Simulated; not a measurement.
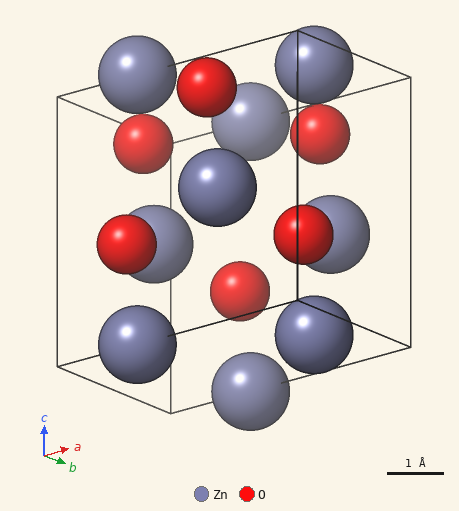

Spheres-only representation of a periodic structure, projected from a general direction. The edges of the conventional unit cell are marked.

Cell constants: a = 5.628 Å, b = 3.249 Å, c = 5.204 Å, α = 90.00°, β = 90.00°, γ = 90.00°.

> Determine the stoichiometry.

ZnO. The cell holds 4 Zn, 4 O, counting shared atoms by their share.

> What lattice type does the structure have?

Base-centred monoclinic.

> Which of the 230 space groups is it?

Cm (No. 8), with Zn on 2a, Zn on 2a, O on 2a and O on 2a.

The cell started as a measured structure from the Crystallography Open Database. The cell was then strained or its atoms displaced on purpose. A calculation with the program used it as input.

At this level of theory the run's own cell isn't at rest (compressed, at 10 GPa and force components up to 3.4 eV/Å), so its distances can differ from those at equilibrium, the more so the softer the solid.

Cost: the PBE single point behind this (4 atoms in its input) took 30 s of wall time on one thread of Arm Neoverse V1, with a peak memory of 0.49 GiB. The host was shared, so the time is rough. The program was a development build.
